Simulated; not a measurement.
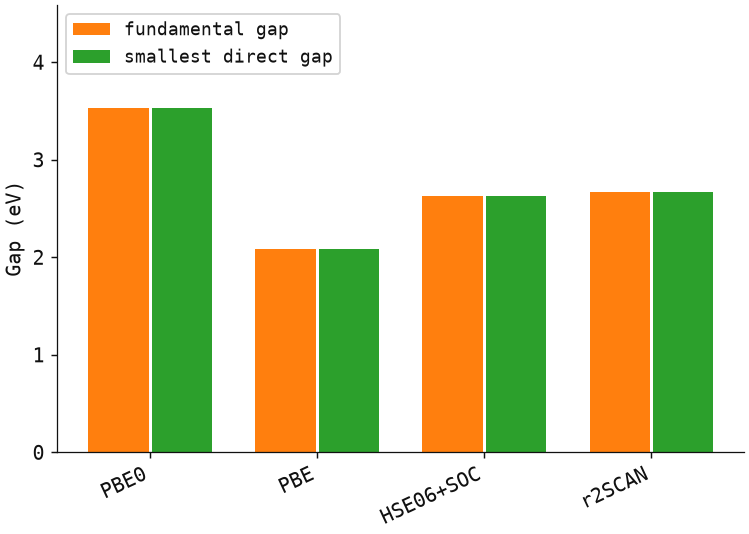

Gaps of Na₂Te, space group Fm-3m (No. 225), 3 atoms in the cell, at several levels of theory on one cell (plane waves and PAW; edges over the mesh and the special points).

Question: How does the gap depend on the level, and does its kind change?

Answer: In rising order: PBE 2.09 eV, HSE06+SOC 2.62 eV, r2SCAN 2.67 eV and PBE0 3.53 eV. It is direct at every level.

Run times: 4 timed runs behind this (inputs of 3 atoms) took 2.3 s to 3.3 min of wall time each, on 2 threads of Intel Xeon Platinum 8488C (Sapphire Rapids). The hosts were shared with other jobs. The program was a development build.
